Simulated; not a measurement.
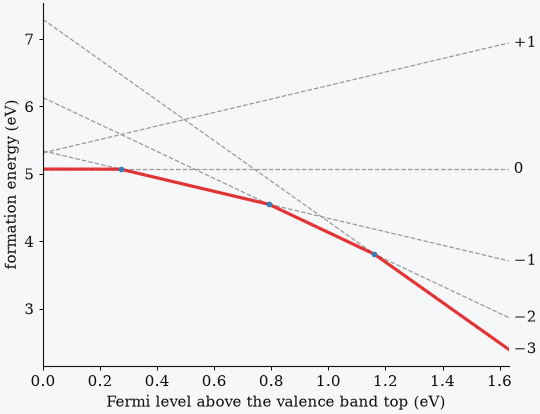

Calculation: charge states of a point defect in a periodic supercell, each relaxed, energies over the elements' standard states with the Fermi level at the host's valence band top, point-charge and potential alignment terms added, no band filling term, levels over that top; plane waves with PAW datasets; energies extrapolated to zero smearing. Level: PBE, allowed.

host atoms in supercell 32; wave cutoff 420 eV; k mesh 2×2×2; occupations Gaussian; smearing width 0.01 eV; k shift (0.5, 0.5, 0.5) (mesh steps); start displacement 0 Å; defect kind vacancy; removed element Al; defect place (0.5, 0.5, 0.5) (fraction of the host cell vector); host gap 1.632 eV; static dielectric xx yy zz (11.58, 11.58, 11.63).

Cell as given: a = 3.896 Å, b = 3.896 Å, c = 5.502 Å, α = 90.00°, β = 90.00°, γ = 90.00°; 4 atoms.

Figure. Formation energy of each charge state against the Fermi level for vacancy (removed Al) in AlGaP₂. The thick line follows the lowest charge state; the axis spans the host's computed gap.

The stable charge changes at 0.27 eV (0/−1), 0.79 eV (−1/−2) and 1.16 eV (−2/−3) above the valence band top. Of the charges run, the lowest is 0 at the valence band top, −2 at mid-gap and −3 at the conduction band bottom, 1.63 eV higher. With the Fermi level at mid-gap the formation energy is 4.5 eV against the elements' standard states.

Keep in mind: a crossing between the sampled k points may be missed; charged cell in a neutralising background; coarse k mesh; fractional moment from partly filled bands; narrow smearing for a metal; potential alignment in doubt; small supercell; starting moments lost; symmetry that the supercell leaves at the site kept.

Wall time of the runs: PBE single point (32 atoms), 7.1 s on 4 threads of Arm Neoverse V2; PBE relaxation (5 runs, 31 atoms), 82 s to 2.3 min each on 4 threads of Arm Neoverse V1. Launch command: `dft run input.yaml --threads 4 --pin off --max-ram 6144MiB --backend cpu --events-out ev --progress --plain --runs-dir out`. The times give a sense of scale, and aren't a controlled comparison. The machines were shared, so the times are rough. The program was a development build.
